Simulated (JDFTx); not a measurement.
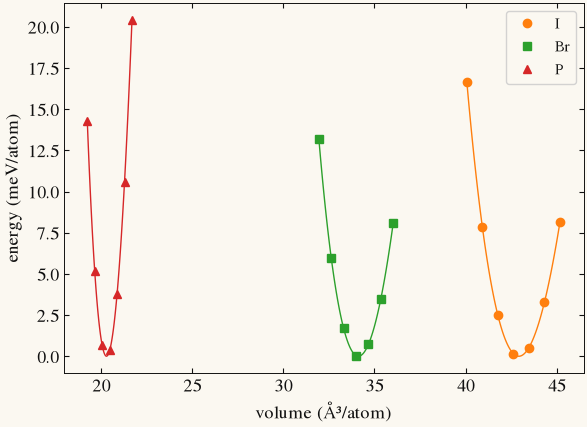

Plotted: energy against volume, with one curve for each element, for Br, I and P (all in space group Cmce (No. 64)).

Method: plane-wave DFT, no spin polarisation; energies at scaled volumes of the given cell, shape and fractions fixed, counted from the fit's minimum, third-order Birch-Murnaghan fit (JDFTx 1.7.0 (patched build)). Level: PBEsol.

```json
{"setting": "occupations", "value": "Fermi–Dirac"}
{"setting": "smearing width", "value": "0.05 eV"}
{"setting": "potentials", "value": "PseudoDojo SR PBEsol 0.4.1 standard"}
```

Settings that differ: I: density cutoff 7620 eV, wave cutoff 952 eV, k mesh 7×7×3; Br: density cutoff 5010 eV, wave cutoff 626 eV, k mesh 7×7×3; P: density cutoff 4790 eV, wave cutoff 599 eV, k mesh 8×8×6.

Tabulate the plotted points.

I:
| volume (Å³/atom) | energy (meV/atom) |
| --- | --- |
| 40.07 | 16.65 |
| 40.93 | 7.85 |
| 41.78 | 2.48 |
| 42.63 | 0.16 |
| 43.48 | 0.53 |
| 44.34 | 3.29 |
| 45.19 | 8.16 |

Br:
| volume (Å³/atom) | energy (meV/atom) |
| --- | --- |
| 31.95 | 13.17 |
| 32.63 | 5.96 |
| 33.31 | 1.69 |
| 33.99 | 0.04 |
| 34.67 | 0.72 |
| 35.35 | 3.47 |
| 36.03 | 8.06 |

P:
| volume (Å³/atom) | energy (meV/atom) |
| --- | --- |
| 19.23 | 14.31 |
| 19.64 | 5.16 |
| 20.05 | 0.66 |
| 20.46 | 0.35 |
| 20.87 | 3.78 |
| 21.28 | 10.58 |
| 21.69 | 20.41 |

Note: the atomic fractions, and in a volume scan the shape, are frozen while scaling, which makes layered, chain and framework solids too stiff.
